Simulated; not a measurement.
La2Hf2O7, space group Fd-3m:1 (No. 227), a = 10.831 Å, b = 10.831 Å, c = 10.831 Å, α = 90.00°, β = 90.00°, γ = 90.00°

| site | Wyckoff | x | y | z |
| --- | --- | --- | --- | --- |
| La | 16d | 0.3750 | 0.6250 | 0.3750 |
| Hf | 16c | 0.3750 | 0.1250 | 0.3750 |
| O1 | 8b | 0.0000 | 0.0000 | 0.5000 |
| O2 | 48f | 0.5000 | 0.0000 | 0.2946 |

Origin: coordinates from a relaxation with the program, DFT PBE, scalar-relativistic, plane waves, PAW.

Question: Describe the coordination of Hf.

Answer: HfO6: a slightly distorted octahedron (coordination number 6, S = 0.76; next best trigonal prism, S = 16.5). Bonds: 6 × Hf–O 2.10 Å. The next neighbour, not counted, lies at 3.83 Å.

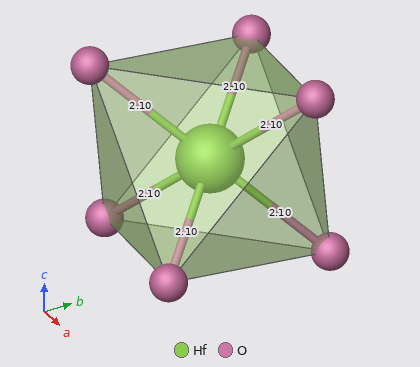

The polyhedron about Hf. Continuous shape measures are computed against ideal polyhedra (0 is ideal; above about 3 the distortion is strong).

Time and hardware: the PBE cell relaxation behind this (22 atoms in its input) took 2.4 min of wall time on one thread of Arm Neoverse V2, with a peak memory of 0.78 GiB. The host was shared with other jobs. The program was a development build.
